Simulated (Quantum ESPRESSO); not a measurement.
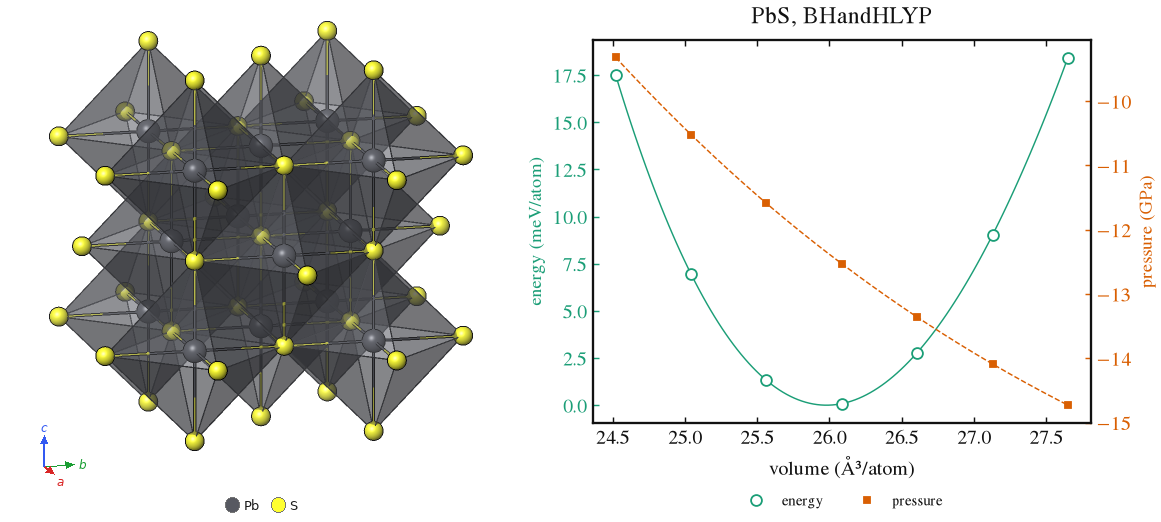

The figure shows the energy and pressure against volume for PbS, space group Fm-3m (No. 225). The conventional cell is drawn beside the plot.

Starting cell:
```cif
data_structure
_symmetry_space_group_name_H-M 'P 1'
_symmetry_Int_Tables_number 1
_cell_length_a 4.1942
_cell_length_b 4.1942
_cell_length_c 4.1942
_cell_angle_alpha 60.000
_cell_angle_beta 60.000
_cell_angle_gamma 60.000
_cell_volume 52.17
loop_
_atom_site_label
_atom_site_type_symbol
_atom_site_fract_x
_atom_site_fract_y
_atom_site_fract_z
_atom_site_occupancy
Pb1 Pb 0.00000 0.00000 0.00000 1
S1 S 0.50000 0.50000 0.50000 1
```

How it was computed, with Quantum ESPRESSO 7.5: plane-wave DFT, no spin polarisation; energies at scaled volumes of the given cell, shape and fractions fixed, counted from the fit's minimum, third-order Birch-Murnaghan fit. Level: BHandHLYP.

```csv
setting,value
k mesh,4×4×4
occupations,fixed
potentials,SG15 PBE 1.2
wave cutoff,761.9 eV
density cutoff,3048 eV
program settings,"exchange q mesh 2,2,2"
```

Give the fitted equation-of-state parameters.

Answer. A third-order Birch–Murnaghan fit gives V0 = 25.98 Å³/atom, B0 = 61.6 GPa and B′ = 4.5.

How does the pressure vary with volume?

Answer. It falls from −9.32 GPa at volume 24.52 Å³/atom to −14.73 GPa at 27.65 Å³/atom.

Caveats: coarse k mesh; coarse mesh for exact exchange; the fit and the printed pressures may not fully agree, or the minimum may lie near the end of the range; potentials made for another functional; spin-orbit coupling left out, heavy elements.

The BHandHLYP equation of state behind this (2 atoms in its input) took 5.8 min of wall time on 2 MPI ranks of Arm Neoverse V1. Command: `OMP_NUM_THREADS=1 mpirun -n 2 pw.x -in pw.in > pw.out`. The host was shared, so the time is rough.
